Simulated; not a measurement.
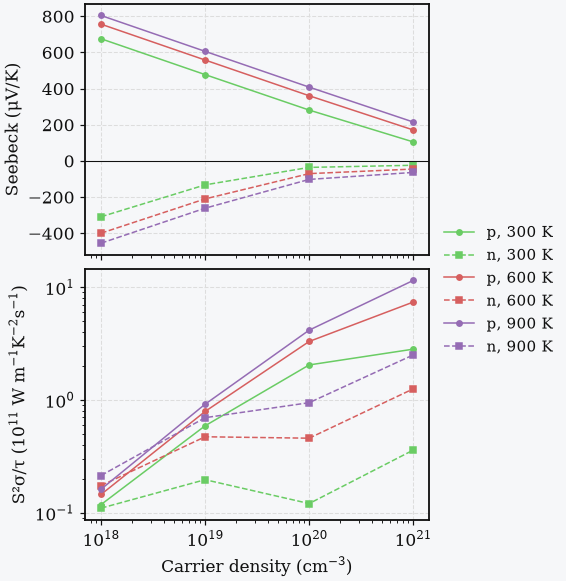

Seebeck coefficient and power factor over the relaxation time against doping (rigid bands, constant relaxation time).

System: AlGa3N4, space group P-43m (No. 215), 8 atoms in the cell.

Space group P-43m (No. 215). a = 4.427 Å, b = 4.427 Å, c = 4.427 Å, α = 90.00°, β = 90.00°, γ = 90.00°
```json
{"atom": "Al", "site": "1a", "symmetry": "-43m", "x": "0.0000", "y": "0.0000", "z": "0.0000"}
{"atom": "Ga", "site": "3c", "symmetry": "-42.m", "x": "0.5000", "y": "0.5000", "z": "0.0000"}
{"atom": "N", "site": "4e", "symmetry": ".3m", "x": "0.7548", "y": "0.7548", "z": "0.2452"}
```

Level of theory: DFT LDA, scalar-relativistic, plane waves, PAW, no spin polarisation, 6×6×6 k mesh, Gaussian smearing of 0.02 eV.

What are the Seebeck coefficients at 300 K and 10¹⁹ cm⁻³, and what do they say about the bands?

Answer. At 300 K and 10¹⁹ cm⁻³ the Seebeck coefficient is 478 μV/K for holes and −132 μV/K for electrons; the larger size for holes shows the larger density-of-states mass of the valence band.

How does the Seebeck coefficient move with doping and temperature?

Answer. At 300 K it goes from 676 to 105 μV/K for holes and from −309 to −24 μV/K for electrons between 10¹⁸ cm⁻³ and 10²¹ cm⁻³, so its size falls as carriers are added. At 10¹⁹ cm⁻³ the hole value goes from 478 to 606 μV/K on heating to 900 K.

Which case has the largest power factor over τ?

Answer. The largest power factor over τ is for p type at 10²¹ cm⁻³ and 900 K, about 11 × 10¹¹ W m⁻¹ K⁻² s⁻¹.

The bands are interpolated from a finite k mesh, so the values are approximate.

Time and hardware: the run behind this (8 atoms in its input, 2 SCF iterations) took 82 s of wall time on 2 threads of virtual AMD Turin (Zen 5), with a peak memory of 0.96 GiB. The command was `dft run input.yaml --threads 2 --pin off --max-ram 6144MiB --backend cpu --events-out ev --progress --plain --runs-dir out`. The host was shared, and the program was a development build.
